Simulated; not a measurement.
Geometry relaxation of Mg₈O₉ (part 2 of 2)

The same run, continued: Mg₈O₉ (defect cell, 17 atoms in the cell); DFT PBEsol, scalar-relativistic, plane waves, PAW, PAW set soft_1, spin-polarised; cutoff 420 eV, 2×2×2 k-mesh, Gaussian smearing of 0.05 eV, collinear spins. The structure derives from an entry of the Crystallography Open Database. It belongs to a series of runs on one base structure; here: end point B relaxed.

Geometry of the input (Å; fractional positions):
```
0.0000  3.8900  3.8900
3.8900  0.0000  3.8900
3.8900  3.8900  0.0000
Mg 0.0000  0.0000  0.0000
O  0.2500  0.2500  0.2500
Mg -0.0000  0.0000  0.5000
O  0.2500  0.2500  0.7500
Mg -0.0000  0.5000  0.0000
O  0.2500  0.7500  0.2500
Mg -0.0000  0.5000  0.5000
O  0.2500  0.7500  0.7500
Mg 0.5000  -0.0000  0.0000
O  0.7500  0.2500  0.2500
Mg 0.5000  -0.0000  0.5000
O  0.7500  0.2500  0.7500
Mg 0.5000  0.5000  0.0000
O  0.7500  0.7500  0.2500
Mg 0.5000  0.5000  0.5000
O  0.7500  0.7500  0.7500
O  1.1265  0.6275  1.1276
```

## The program's output, continued
```
relax step   9: F+E_penalty+E_count = -20352.13154244 eV  Δ(F+E_penalty+E_count) = -5.286e-3 eV  max|allowed force component| = 2.946e-1 eV/Å  Δτ_max = 0.0262 Å  (5 SCF iters, dr2 threshold 4.70e-6 eV, accepted)
preconditioner: auto → Resta (q_TF=auto, 2.788 Å⁻¹)  ε∞=3.3  [insulator: Δε(μ)=5.195 eV  Ē_g=18.778 eV  σ=0.050 eV  W_gap=1.00  n_scr=50 (ndim 8)  ℏωp=28.6 eV  f_vac=0.000  D(μ)=0.00/eV (n_scr^D=0)  ε∞_Penn≈3.3]
spin=Collinear: Resta preconditioning applied to the charge; magnetization (m = ρ↑ − ρ↓) channel mixes plain (no charge-response kernel on spin).
the starting moments were not kept: the SCF closed with an absolute magnetisation of 1.4e-5 μB, where they sum to 1 μB in size (1 site). That is at most 0.1 of that sum. Measured as dr2_m measures the in/out step, that magnetisation stands 6.1e-11 eV from none, at or under the dr2_threshold of 5.4e-6 eV: it is no larger than a step whose dr2_m would equal this threshold.
relax step  10: F+E_penalty+E_count = -20352.19192735 eV  Δ(F+E_penalty+E_count) = -6.038e-2 eV  max|allowed force component| = 4.824e-1 eV/Å  Δτ_max = 0.0941 Å  (7 SCF iters, dr2 threshold 5.42e-6 eV, accepted)
preconditioner: auto → Resta (q_TF=auto, 2.788 Å⁻¹)  ε∞=3.3  [insulator: Δε(μ)=5.480 eV  Ē_g=18.758 eV  σ=0.050 eV  W_gap=1.00  n_scr=50 (ndim 8)  ℏωp=28.6 eV  f_vac=0.000  D(μ)=0.00/eV (n_scr^D=0)  ε∞_Penn≈3.3]
spin=Collinear: Resta preconditioning applied to the charge; magnetization (m = ρ↑ − ρ↓) channel mixes plain (no charge-response kernel on spin).
the starting moments were not kept: the SCF closed with an absolute magnetisation of 3.4e-5 μB, where they sum to 1 μB in size (1 site). That is at most 0.1 of that sum. Measured as dr2_m measures the in/out step, that magnetisation stands 4.2e-10 eV from none, at or under the dr2_threshold of 1.0e-4 eV: it is no larger than a step whose dr2_m would equal this threshold.
relax step  11: F+E_penalty+E_count = -20352.32997986 eV  Δ(F+E_penalty+E_count) = -1.381e-1 eV  max|allowed force component| = 1.693e0 eV/Å  Δτ_max = 0.2000 Å  (7 SCF iters, dr2 threshold 1.00e-4 eV, accepted)
preconditioner: auto → Resta (q_TF=auto, 2.788 Å⁻¹)  ε∞=3.3  [insulator: Δε(μ)=5.844 eV  Ē_g=18.847 eV  σ=0.050 eV  W_gap=1.00  n_scr=50 (ndim 8)  ℏωp=28.6 eV  f_vac=0.000  D(μ)=0.00/eV (n_scr^D=0)  ε∞_Penn≈3.3]
spin=Collinear: Resta preconditioning applied to the charge; magnetization (m = ρ↑ − ρ↓) channel mixes plain (no charge-response kernel on spin).
the starting moments were not kept: the SCF closed with an absolute magnetisation of 4.1e-5 μB, where they sum to 1 μB in size (1 site). That is at most 0.1 of that sum. Measured as dr2_m measures the in/out step, that magnetisation stands 4.9e-10 eV from none, at or under the dr2_threshold of 1.0e-4 eV: it is no larger than a step whose dr2_m would equal this threshold.
relax step  12: F+E_penalty+E_count = -20352.51095913 eV  Δ(F+E_penalty+E_count) = -1.810e-1 eV  max|allowed force component| = 1.990e-1 eV/Å  Δτ_max = 0.1449 Å  (6 SCF iters, dr2 threshold 1.00e-4 eV, accepted)
preconditioner: auto → Resta (q_TF=auto, 2.788 Å⁻¹)  ε∞=3.3  [insulator: Δε(μ)=5.801 eV  Ē_g=18.847 eV  σ=0.050 eV  W_gap=1.00  n_scr=50 (ndim 8)  ℏωp=28.6 eV  f_vac=0.000  D(μ)=0.00/eV (n_scr^D=0)  ε∞_Penn≈3.3]
spin=Collinear: Resta preconditioning applied to the charge; magnetization (m = ρ↑ − ρ↓) channel mixes plain (no charge-response kernel on spin).
the starting moments were not kept: the SCF closed with an absolute magnetisation of 6.0e-6 μB, where they sum to 1 μB in size (1 site). That is at most 0.1 of that sum. Measured as dr2_m measures the in/out step, that magnetisation stands 2.0e-11 eV from none, at or under the dr2_threshold of 2.5e-6 eV: it is no larger than a step whose dr2_m would equal this threshold.
relax step  13: F+E_penalty+E_count = -20352.51243603 eV  Δ(F+E_penalty+E_count) = -1.477e-3 eV  max|allowed force component| = 1.523e-2 eV/Å  Δτ_max = 0.0063 Å  (5 SCF iters, dr2 threshold 2.47e-6 eV, accepted)
preconditioner: auto → Resta (q_TF=auto, 2.788 Å⁻¹)  ε∞=3.3  [insulator: Δε(μ)=5.793 eV  Ē_g=18.847 eV  σ=0.050 eV  W_gap=1.00  n_scr=50 (ndim 8)  ℏωp=28.6 eV  f_vac=0.000  D(μ)=0.00/eV (n_scr^D=0)  ε∞_Penn≈3.3]
spin=Collinear: Resta preconditioning applied to the charge; magnetization (m = ρ↑ − ρ↓) channel mixes plain (no charge-response kernel on spin).
the starting moments were not kept: the SCF closed with an absolute magnetisation of 1.3e-6 μB, where they sum to 1 μB in size (1 site). That is at most 0.1 of that sum. Measured as dr2_m measures the in/out step, that magnetisation stands 8.7e-13 eV from none, at or under the dr2_threshold of 1.0e-7 eV: it is no larger than a step whose dr2_m would equal this threshold.
relax step  14: F+E_penalty+E_count = -20352.51243606 eV  Δ(F+E_penalty+E_count) = -3.392e-8 eV  max|allowed force component| = 1.517e-2 eV/Å  Δτ_max = 0.0000 Å  (3 SCF iters, accepted)
```

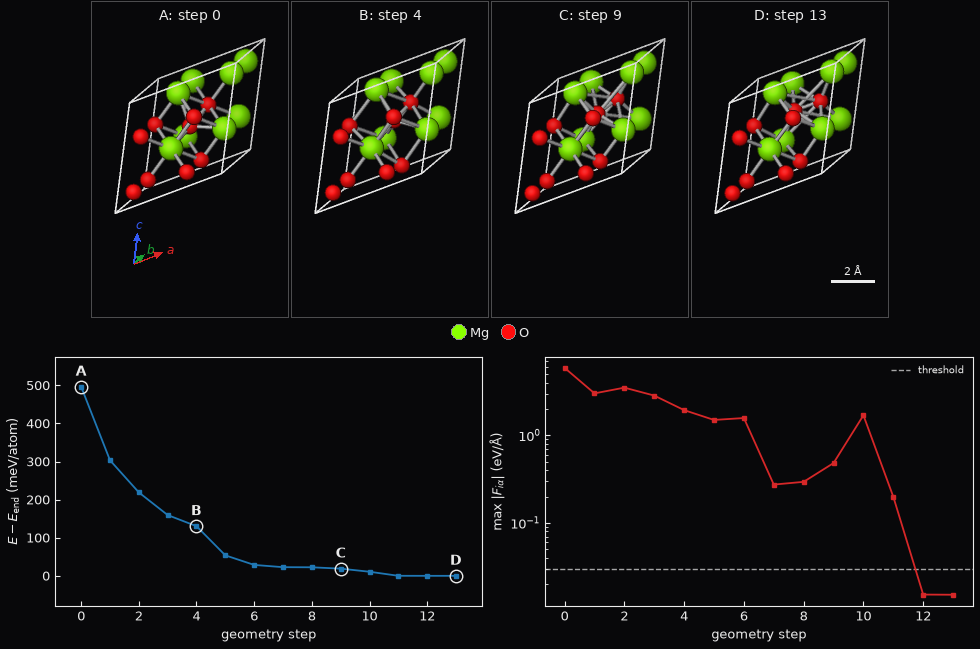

Frames of the relaxation (ball-and-stick view of the cell of the calculation (origin shifted), seen slightly off an axis) above the curves, on which the letters mark them (the first geometry is step 0 here and step 1 in the log).

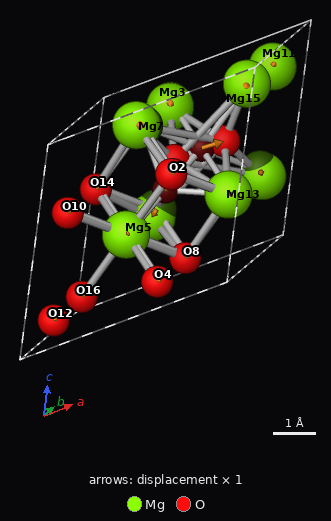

Start (faint) and end (solid) with the displacements as orange arrows, at true length (ball-and-stick view of the cell of the calculation (origin shifted), seen slightly off an axis). O17 moves most: 1.08 Å. By element the largest moves are O 1.08 Å, Mg 0.23 Å. The cell stays as it was. Among the contacts that change: Mg3–O17 3.198 → 1.970 Å, Mg5–O17 1.714 → 2.822 Å, Mg1–O6 1.945 → 2.622 Å, Mg15–O17 3.201 → 2.623 Å. New near contacts form: Mg3–O17 (3.20 → 1.97 Å). Near contacts open: Mg1–O6 (1.94 → 2.62 Å), Mg5–O17 (1.71 → 2.82 Å), O6–Mg7 (1.94 → 2.62 Å). Among the angles that change: Mg1–O17–O6 71.5° → 117.9°, O6–Mg15–O14 90.0° → 68.1°, O6–Mg3–O12 180.0° → 160.2°. Over 13 geometry steps the energy falls by 496 meV per atom. Largest force component: 5.9 eV/Å at the start, 0.015 eV/Å at the end. (Atoms are counted from 1 in the order of the input.)

```
Magnetization: 0.0000 μB (67.0000 up, 67.0000 down)
Absolute magnetization: 0.0000 μB (∫|ρ↑−ρ↓|, with the PAW one-centre terms)
Spin contamination: 0.0000 ħ² per cell (⟨S²⟩ above its minimum at these occupations)
Per-site moments (μB) at R_I (Å): [(6.589876041054146e-9, 0.706635521151996), (2.2449801183539813e-8, 0.8024073269511421), (2.7219583288335564e-9, 0.8031620121293086), (1.6258681187700368e-8, 0.7927458045814116), (-5.5461691028994595e-11, 0.7869655854480812), (1.218741238256704e-7, 0.5523587295876995), (6.589876253413398e-9, 0.706635521151995), (2.244980113019745e-8, 0.8024073269511421), (-2.5911469290787465e-9, 0.7067823998322863), (-2.258597544703448e-8, 0.802432642031384), (4.652317500476349e-10, 0.786968685428816), (7.920043078879357e-9, 0.7339318912218624), (1.2856085014110547e-9, 0.8032159158484212), (4.257430309580207e-9, 0.7869655854480812), (-2.5911468579731463e-9, 0.7067823998322867), (-2.2585975513011364e-8, 0.8024326420313842), (-2.611228952565695e-7, 0.5523587295876995)]
Free energy (F): -20352.512436 eV
[...]
Harris-Foulkes:  -20352.512436 eV  (|F-HF|=2.80e-10)
Internal energy: -20352.512436 eV  (E = F + TS)
E sigma→0 (E₀):  -20352.512436 eV
Fermi energy:    16.356534 eV
--- Per-component energies (eV) ---
  E_band       = -1808.169061
  E_kinetic    = 2202.117782
  E_local      = -12404.304086  (includes V_loc(G=0)·N_el)
  E_nonlocal   = 2043.914658
  E_hartree    = 4097.154355
  E_xc         = -892.489314
  E_vxc        = -1150.593555  (∫ρ·V_xc dr)
  E_paw        = -3720.101325  (= ΣΔE_a)
  E_vpaw       = -693.616956  (= ΣTr[D̂ρ^β])
  E_aug_tail   = 0.004963  (compensation charges beyond the density's cutoff)
  E_ewald      = -11679.597959
  E_core_change = 0.788490  (= ΣΔE_core)
  E_smearing   = -0.000000  (= −TS)
  E_closure    = -0.000000  (closes the sum)
  Σ components = -20352.512436   (vs F -20352.512436, Δ=0.00e0)
--- Forces (eV/Å), atoms counted from 1 ---
  atom   1  Mg    -0.00039616    -0.00821164    -0.01147356
  atom   2  O      0.00193803     0.00291635    -0.00449731
  atom   3  Mg     0.01414299     0.00058669     0.00058669
  atom   4  O      0.00120807    -0.00659988    -0.00659988
  atom   5  Mg     0.01516331    -0.00028568    -0.00028568
  atom   6  O      0.00291900    -0.00156866    -0.00156866
  atom   7  Mg    -0.00039616    -0.01147356    -0.00821164
  atom   8  O      0.00193803    -0.00449731     0.00291635
  atom   9  Mg     0.00083597     0.01161288     0.00727914
  atom  10  O     -0.00334483    -0.00011084    -0.00218097
  atom  11  Mg    -0.01385428     0.00040348     0.00040348
  atom  12  O     -0.01238704     0.00065078     0.00065078
  atom  13  Mg    -0.01015504     0.00047255     0.00047255
  atom  14  O      0.00212616     0.00376498     0.00376498
  atom  15  Mg     0.00083597     0.00727914     0.01161288
  atom  16  O     -0.00334483    -0.00218097    -0.00011084
  atom  17  O      0.00273950     0.00719409     0.00719409
  max |Σ_I F_I| component: 4.76e-5 eV/Å
--- Relaxed structure (14 steps of the walk, 14 accepted, 0 SCFs on fresh bases) ---
  F+E_penalty+E_count = -20352.51243606 eV   max|allowed force component| = 1.517e-2 eV/Å
  atoms:
    - { symbol: Mg, position: [-0.0247074819224188, 0.018061723155995902, -0.03246576834555088] }
    - { symbol: O, position: [0.24275693709711188, 0.24278642660250432, 0.24279672391369092] }
    - { symbol: Mg, position: [0.004703801407075289, -0.019166765552837008, 0.4808332344471628] }
    - { symbol: O, position: [0.24285183973083124, 0.24277369179310493, 0.7427736917931048] }
    - { symbol: Mg, position: [-0.011976199438057805, 0.4975617832762427, -0.002438216723757408] }
    - { symbol: O, position: [0.3643142599480063, 0.7427666867062845, 0.2427666867062841] }
    - { symbol: Mg, position: [-0.02470748192241881, 0.4675342316544493, 0.5180617231559956] }
    - { symbol: O, position: [0.24275693709711194, 0.742796723913691, 0.7427864266025039] }
    - { symbol: Mg, position: [0.5102067327554887, 0.01794922689303785, -0.03237722312571373] }
    - { symbol: O, position: [0.742779492806608, 0.24282146933826945, 0.2428017814695917] }
    - { symbol: Mg, position: [0.49757167606779645, -0.012001467744680194, 0.4879985322553198] }
    - { symbol: O, position: [0.7425557490569736, 0.24295309316806224, 0.7429530931680615] }
    - { symbol: Mg, position: [0.4807970953381275, 0.5047386609921163, 0.004738660992115784] }
    - { symbol: O, position: [0.7426552140309235, 0.7427796725481313, 0.2427796725481315] }
    - { symbol: Mg, position: [0.5102067327554887, 0.4676227768742865, 0.5179492268930377] }
    - { symbol: O, position: [0.7427794928066078, 0.7428017814695922, 0.7428214693382692] }
    - { symbol: O, position: [1.1209088323847447, 0.7427653349117505, 1.2427653349117507] }
```

## Trajectory as extended XYZ (Å, eV, eV/Å), 6 of the 14 frames kept, from step=1 to step=14
```
17
Lattice="0.0000 3.8900 3.8900 3.8900 0.0000 3.8900 3.8900 3.8900 0.0000" Properties=species:S:1:pos:R:3:forces:R:3 step=1 energy=-20344.07619
Mg    0.0000    0.0000    0.0000    2.8096  -3.0957   2.8653
O     1.9450    1.9450    1.9450   -5.8899   5.5274  -5.7709
Mg    1.9450    1.9450    0.0000   -0.0015   0.1270   0.1270
O     3.8900    3.8900    1.9450    0.0012  -0.0033  -0.0033
Mg    1.9450    0.0000    1.9450   -2.2845  -2.2439  -2.2439
O     3.8900    1.9450    3.8900    5.6655   5.7061   5.7061
Mg    3.8900    1.9450    1.9450    2.8096   2.8653  -3.0957
O     5.8350    3.8900    3.8900   -5.8899  -5.7709   5.5274
Mg    0.0000    1.9450    1.9450    0.1206   0.0942   0.0074
O     1.9450    3.8900    3.8900   -0.0025  -0.0038   0.0021
Mg    1.9450    3.8900    1.9450   -0.1228  -0.1469  -0.1469
O     3.8900    5.8350    3.8900    0.0005   0.0006   0.0006
Mg    1.9450    1.9450    3.8900   -3.0140   2.7431   2.7431
O     3.8900    3.8900    5.8350    5.4694  -5.7483  -5.7483
Mg    3.8900    3.8900    3.8900    0.1206   0.0074   0.0942
O     5.8350    5.8350    5.8350   -0.0025   0.0021  -0.0038
O     6.8273    8.7681    6.8231    0.2106  -0.0605  -0.0605
17
Lattice="0.0000 3.8900 3.8900 3.8900 0.0000 3.8900 3.8900 3.8900 0.0000" Properties=species:S:1:pos:R:3:forces:R:3 step=4 energy=-20349.80075
Mg    0.0918   -0.1317    0.0973   -1.9834   1.0934  -2.1160
O     1.7811    2.0224    1.7951    0.8083  -1.3752   0.7183
Mg    1.9729    1.9073   -0.0377   -0.5329   0.5190   0.5190
O     3.8833    3.8909    1.9459   -0.2472   0.0015   0.0015
Mg    1.9344   -0.0023    1.9427    1.6750   1.5275   1.5275
O     3.9848    2.0517    3.9967   -0.9937  -0.7714  -0.7714
Mg    3.9818    2.0423    1.8133   -1.9834  -2.1160   1.0934
O     5.6711    3.7401    3.9674    0.8083   0.7183  -1.3752
Mg   -0.0466    1.9005    1.9794    0.5123   0.6880  -0.5104
O     1.9427    3.8872    3.8881   -0.0359  -0.0011  -0.2404
Mg    1.9409    3.8862    1.9412   -0.8703  -0.6725  -0.6725
O     3.8636    5.8101    3.8651   -0.0429  -0.0380  -0.0380
Mg    1.8270    2.0197    3.9647    1.2778  -2.0667  -2.0667
O     3.9624    3.7317    5.6767   -1.3682   0.4017   0.4017
Mg    3.8434    3.9244    3.8455    0.5123  -0.5104   0.6880
O     5.8327    5.8331    5.8322   -0.0359  -0.2404  -0.0011
O     7.0397    8.9346    6.9896    2.4996   2.8424   2.8424
17
Lattice="0.0000 3.8900 3.8900 3.8900 0.0000 3.8900 3.8900 3.8900 0.0000" Properties=species:S:1:pos:R:3:forces:R:3 step=6 energy=-20351.59868
Mg    0.0231   -0.1407    0.0244   -0.3951  -0.9575  -0.3561
O     1.8289    1.9391    1.8307    0.7148  -0.1953   0.6933
Mg    1.9516    1.9037   -0.0413    0.4536  -0.2460  -0.2460
O     3.8554    3.8589    1.9139    0.0013   0.0395   0.0395
Mg    1.9920    0.0412    1.9862   -0.5248  -0.4713  -0.4713
O     4.0746    2.1642    4.1092   -0.6349  -0.7458  -0.7458
Mg    3.9131    1.9694    1.8043   -0.3951  -0.3561  -0.9575
O     5.7189    3.7757    3.8841    0.7148   0.6933  -0.1953
Mg   -0.0454    1.8993    1.9699   -0.2614  -0.2912   0.5321
O     1.9075    3.8584    3.8559    0.1073   0.0190   0.0259
Mg    1.8807    3.8345    1.8895    0.1699   0.0743   0.0743
O     3.8407    5.7834    3.8384    0.1493   0.1480   0.1480
Mg    1.8323    1.9539    3.8989   -1.2367  -0.1483  -0.1483
O     3.8819    3.7652    5.7102   -0.2059   0.8515   0.8515
Mg    3.8446    3.9149    3.8443   -0.2614   0.5321  -0.2912
O     5.7975    5.8009    5.8034    0.1073   0.0259   0.0190
O     7.2100    9.1262    7.1812    1.4979   1.0289   1.0289
17
Lattice="0.0000 3.8900 3.8900 3.8900 0.0000 3.8900 3.8900 3.8900 0.0000" Properties=species:S:1:pos:R:3:forces:R:3 step=9 energy=-20352.13154
Mg   -0.0449   -0.1671   -0.0446    0.0176  -0.1450   0.0436
O     1.8908    1.8862    1.8896   -0.0067   0.0333   0.0097
Mg    1.9567    1.8817   -0.0633   -0.0644  -0.0036  -0.0036
O     3.8341    3.8336    1.8886   -0.0357  -0.0218  -0.0218
Mg    1.9091   -0.0390    1.9060    0.0713   0.0361   0.0361
O     4.1763    2.3003    4.2453   -0.2946  -0.2212  -0.2212
Mg    3.8451    1.9004    1.7779    0.0176   0.0436  -0.1450
O     5.7808    3.8346    3.8312   -0.0067   0.0097   0.0333
Mg   -0.0704    1.8740    2.0017    0.0057  -0.0157   0.0202
O     1.8872    3.8337    3.8339    0.0142  -0.0194  -0.0290
Mg    1.8656    3.8136    1.8686   -0.0558  -0.0257  -0.0257
O     3.8328    5.7758    3.8308    0.0445   0.1160   0.1160
Mg    1.8231    1.8944    3.8394    0.0432   0.0020   0.0020
O     3.8319    3.8342    5.7792    0.0146   0.0201   0.0201
Mg    3.8196    3.9467    3.8190    0.0057   0.0202  -0.0157
O     5.7772    5.7789    5.7787    0.0142  -0.0290  -0.0194
O     7.3923    9.2659    7.3209    0.2146   0.1993   0.1993
17
Lattice="0.0000 3.8900 3.8900 3.8900 0.0000 3.8900 3.8900 3.8900 0.0000" Properties=species:S:1:pos:R:3:forces:R:3 step=11 energy=-20352.32998
Mg   -0.0547   -0.2258   -0.0452    0.0672   0.7777   0.0563
O     1.8968    1.8685    1.8885   -0.1176   0.1006  -0.0382
Mg    1.8028    1.8914   -0.0536    0.0395  -0.2383  -0.2383
O     3.8245    3.8192    1.8742    0.0882   0.1933   0.1933
Mg    1.9049   -0.0655    1.8795    0.1491  -0.0459  -0.0459
O     3.9560    2.4212    4.3662   -1.0044  -1.6927  -1.6927
Mg    3.8353    1.8998    1.7192    0.0672   0.0563   0.7777
O     5.7868    3.8335    3.8135   -0.1176  -0.0382   0.1006
Mg   -0.0711    1.8566    2.0656   -0.0532  -0.4166   0.0550
O     1.8824    3.8203    3.8174    0.1657   0.0725   0.1030
Mg    1.8592    3.8165    1.8715   -0.2248  -0.0378  -0.0378
O     3.8350    5.7788    3.8338   -0.0302   0.0180   0.0180
Mg    1.9857    1.8713    3.8163   -0.2872   0.3183   0.3183
O     3.8228    3.8536    5.7986    0.1131   0.0621   0.0621
Mg    3.8189    4.0106    3.8016   -0.0532   0.0550  -0.4166
O     5.7724    5.7624    5.7653    0.1657   0.1030   0.0725
O     7.6496    9.2355    7.2905    1.0327   0.7131   0.7131
17
Lattice="0.0000 3.8900 3.8900 3.8900 0.0000 3.8900 3.8900 3.8900 0.0000" Properties=species:S:1:pos:R:3:forces:R:3 step=14 energy=-20352.51244
Mg   -0.0560   -0.2224   -0.0259   -0.0004  -0.0082  -0.0115
O     1.8889    1.8888    1.8888    0.0019   0.0029  -0.0045
Mg    1.7959    1.8887   -0.0563    0.0141   0.0006   0.0006
O     3.8338    3.8341    1.8891    0.0012  -0.0066  -0.0066
Mg    1.9260   -0.0561    1.8889    0.0152  -0.0003  -0.0003
O     3.8337    2.3615    4.3065    0.0029  -0.0016  -0.0016
Mg    3.8340    1.9191    1.7226   -0.0004  -0.0115  -0.0082
O     5.7789    3.8338    3.8338    0.0019  -0.0045   0.0029
Mg   -0.0561    1.8588    2.0545    0.0008   0.0116   0.0073
O     1.8891    3.8339    3.8340   -0.0033  -0.0001  -0.0022
Mg    1.8516    3.8339    1.8889   -0.0139   0.0004   0.0004
O     3.8352    5.7786    3.8336   -0.0124   0.0007   0.0007
Mg    1.9819    1.8887    3.8337   -0.0102   0.0005   0.0005
O     3.8338    3.8333    5.7783    0.0021   0.0038   0.0038
Mg    3.8339    3.9995    3.8038    0.0008   0.0073   0.0116
O     5.7791    5.7790    5.7789   -0.0033  -0.0022  -0.0001
O     7.7237    9.1947    7.2497    0.0027   0.0072   0.0072
```

## Key numbers

| quantity | value |
| --- | --- |
| outcome | converged |
| electrons treated | 134 |
| free energy | −20352.5124 eV |
| Fermi energy | 16.357 eV |
| net moment of the cell | 0.00 μB |
| integrated absolute moment | 0.00 μB |
| final volume | 117.73 Å³ |
| largest force (length of the vector) at the end | 0.015 eV/Å |
| hardware | 2 threads of Arm Neoverse V2, 24 GiB of memory available, shared host |
| wall time | 42 s (CPU time 82 s) |
| peak memory | 0.45 GiB |

The program warns: the PAW datasets were made with another functional; starting moments were lost or changed; the structure was made exactly symmetric. The k-point mesh may be coarse for a cell of this size, so the results may not be converged.
